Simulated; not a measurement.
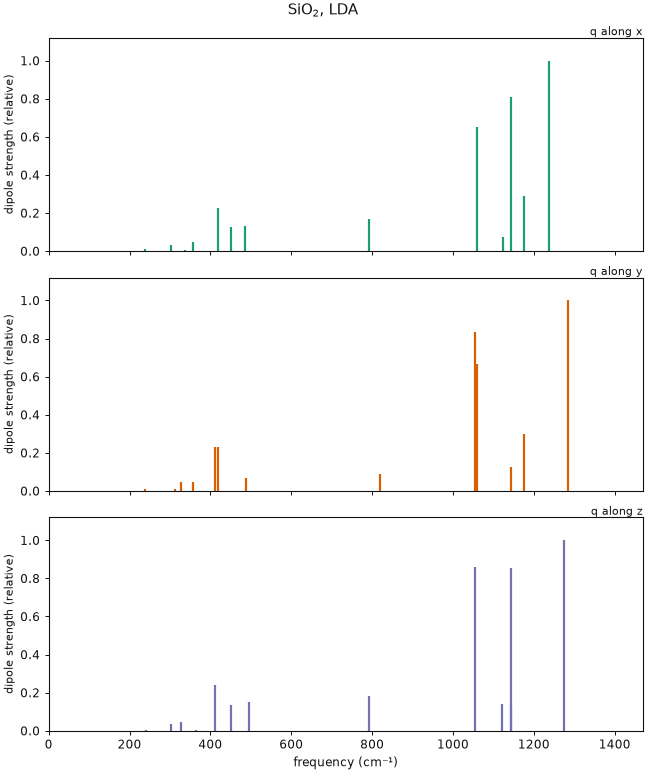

The picture above shows the polar optical modes, transverse and longitudinal, for each direction of approach to the zone centre for SiO₂, space group Fddd (No. 70). Each panel is scaled to its strongest line. Modes with imaginary frequency are left out of the spectrum.

Starting cell:
```xyz
12
Lattice="0.0000 4.6987 7.3420 2.3472 0.0000 7.3420 2.3472 4.6987 0.0000" Properties=species:S:1:pos:R:3 pbc="T T T"
Si    3.5207    7.0480    8.2683
Si    2.3472    4.6987    4.5973
Si    2.3472    4.6987   10.0867
Si    3.5207    7.0480   13.7577
O     1.7604    5.8733    5.5065
O     1.7604    3.5240    9.1775
O     2.9339    5.8733    9.1775
O     2.9339    3.5240    5.5065
O     2.3472    1.7445    7.3420
O     2.3472    7.6528    7.3420
O     1.1736    4.0939    3.6710
O     1.1736    0.6048    3.6710
```

How it was computed, with an electronic-structure code: optical phonons of an insulator on the approach to the zone centre along x, y and z with the field of polar modes, imaginary frequencies are negative; plane waves with PAW datasets. Level: LDA, no spin polarisation.

| setting | value |
| --- | --- |
| wave cutoff | 420 eV |
| k mesh | 6×6×6 |
| occupations | fixed |
| pressure | 0 GPa |

Q: Where do the polar lines stronger than 2 % of the strongest lie for each direction?

A: Along x the polar lines lie at 301.3, 357.5, 418.2, 451.5, 485.2, 791.1, 1059.2, 1124.5, 1144.0, 1176.1, 1237.4 cm⁻¹; along y the polar lines lie at 328.4, 357.5, 410.7, 418.2, 489.2, 820.6, 1053.8, 1059.2, 1143.7, 1176.1, 1285.4 cm⁻¹; along z the polar lines lie at 301.3, 328.4, 410.7, 451.5, 495.1, 791.1, 1053.8, 1121.8, 1143.7, 1144.0, 1275.1 cm⁻¹.

Timing: the LDA phonon run behind this needed 4.3 min of wall time on 4 threads of Intel Xeon 6975P-C (Granite Rapids), with a peak memory of 3.3 GiB. Launch command: `dft run input.yaml --threads 4 --pin off --max-ram 12288MiB --backend cpu --events-out ev --progress --plain --runs-dir out`. The host was shared, so the time is rough. The program was a development build.
